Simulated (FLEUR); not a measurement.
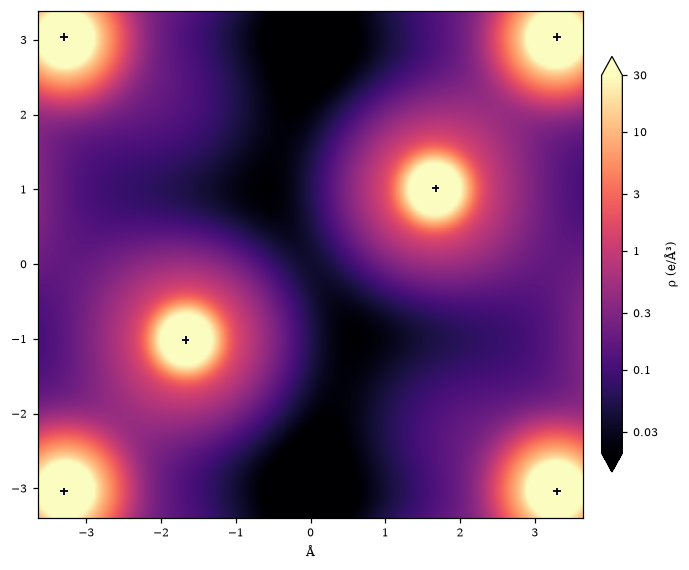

The total electron density on a plane through atoms (crosses mark nuclei in the plane).

All numbers below come from Kohn-Sham DFT of a periodic cell, PBE, all-electron in FLEUR MaX-R8.1 (later development tree).

Candidates:
A. W, a = 3.16 Å, b = 3.16 Å, c = 3.16 Å, α = 90.00°, β = 90.00°, γ = 90.00°. Space group Im-3m.
B. PbSe, a = 6.12 Å, b = 6.12 Å, c = 6.12 Å, α = 90.00°, β = 90.00°, γ = 90.00°. Space group Fm-3m.
C. TaSe$_{2}$, a = 3.51 Å, b = 3.51 Å, c = 6.60 Å, α = 90.00°, β = 90.00°, γ = 120.00°. Space group P-3m1; a structure from a database of computed crystals, not necessarily the ambient phase; not relaxed (largest force 0.3 eV/Å).

> Which candidate gave the map?

Candidate C: TaSe$_{2}$ on the (110) plane of the conventional cell, which holds Ta and Se. Ta–Se (2.60 Å): ρ is about 0.47 e/Å³ halfway.

Time and hardware: 3 timed runs behind this (PBE single point) took 29 s to 7.3 min of wall time each, on one thread of Arm Neoverse V1 or Intel Xeon Platinum 8375C (Ice Lake). Launch command: `inpgen -f crystal.txt -profile fastHighL; fleur_MPI`. The hosts were shared, so the times are rough.
